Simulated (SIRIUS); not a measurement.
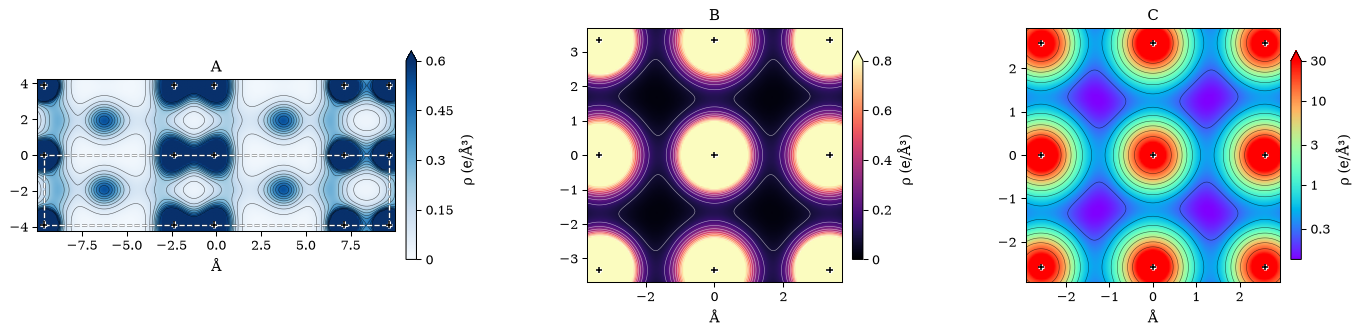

The electron density of 3 systems, each on a plane through atoms (crosses mark nuclei in the plane).

Level of theory: Kohn-Sham DFT of a periodic cell, PBE, all-electron FP-LAPW (SIRIUS 7.12.0).

System 1: AgAu, the (001) plane of the conventional cell. Space group Fm-3m; a cell that goes back to a database of computed crystals (as listed there, or changed since), not necessarily the ambient phase; a generated structure, not necessarily the stable one.

```yaml
crystal:
  lattice:
    - [5.16755, 0.00000, 0.00000]
    - [0.00000, 5.16755, 0.00000]
    - [0.00000, 0.00000, 5.16755]
  atoms:
    - { symbol: Ag, position: [0.50000, 0.00000, 0.00000] }
    - { symbol: Ag, position: [0.00000, 0.50000, 0.00000] }
    - { symbol: Ag, position: [0.00000, 0.00000, 0.50000] }
    - { symbol: Ag, position: [0.50000, 0.50000, 0.50000] }
    - { symbol: Au, position: [0.00000, 0.00000, 0.00000] }
    - { symbol: Au, position: [0.50000, 0.50000, 0.00000] }
    - { symbol: Au, position: [0.50000, 0.00000, 0.50000] }
    - { symbol: Au, position: [0.00000, 0.50000, 0.50000] }
```

System 2: TlBr, the (010) plane of the conventional cell. Space group Fm-3m; a cell that goes back to a database of computed crystals (as listed there, or changed since), not necessarily the ambient phase.

```
Tl Br
1.0
     6.68408    0.00000    0.00000
     0.00000    6.68408    0.00000
     0.00000    0.00000    6.68408
Tl Br
4 4
Direct
  0.00000 0.00000 0.00000
  0.50000 0.50000 0.00000
  0.50000 0.00000 0.50000
  0.00000 0.50000 0.50000
  0.50000 0.00000 0.00000
  0.00000 0.50000 0.00000
  0.00000 0.00000 0.50000
  0.50000 0.50000 0.50000
```

System 3: GaP, the (11̄0) plane of the conventional cell. Space group R-3m; a cell that goes back to a database of computed crystals (as listed there, or changed since), not necessarily the ambient phase.

```yaml
crystal:
  lattice:
    - [3.88603, 0.00000, 0.00000]
    - [-1.94302, 3.36540, 0.00000]
    - [0.00000, 0.00000, 19.29243]
  atoms:
    - { symbol: Ga, position: [0.33333, 0.66667, 0.23129] }
    - { symbol: Ga, position: [0.00000, 0.00000, 0.56463] }
    - { symbol: Ga, position: [0.66667, 0.33333, 0.89796] }
    - { symbol: Ga, position: [0.33333, 0.66667, 0.10204] }
    - { symbol: Ga, position: [0.00000, 0.00000, 0.43537] }
    - { symbol: Ga, position: [0.66667, 0.33333, 0.76871] }
    - { symbol: P, position: [0.66667, 0.33333, 0.27594] }
    - { symbol: P, position: [0.33333, 0.66667, 0.60928] }
    - { symbol: P, position: [0.00000, 0.00000, 0.94261] }
    - { symbol: P, position: [0.00000, 0.00000, 0.05739] }
    - { symbol: P, position: [0.66667, 0.33333, 0.39072] }
    - { symbol: P, position: [0.33333, 0.66667, 0.72406] }
```

Question: Which map belongs to which system?

Answer: Panel A is system 3, GaP: the plane holds Ga and P. P–P (2.21 Å): ρ at the midpoint is about 0.75 e/Å³. Panel B is system 2, TlBr: the plane holds Tl and Br. Tl–Br (3.34 Å): the density is about 0.11 e/Å³ at the midpoint. Panel C is system 1, AgAu: the plane holds Ag and Au. Ag–Au (2.58 Å): ρ at the midpoint is about 0.43 e/Å³.

Time and hardware: 3 timed runs behind this (PBE single point; inputs of 2 to 4 atoms) took 88 s to 4.9 min of wall time each, on 1 to 2 threads of Arm Neoverse V2 or Intel Xeon Platinum 8175M (Skylake/Cascade Lake). The hosts were shared, so the times are rough.
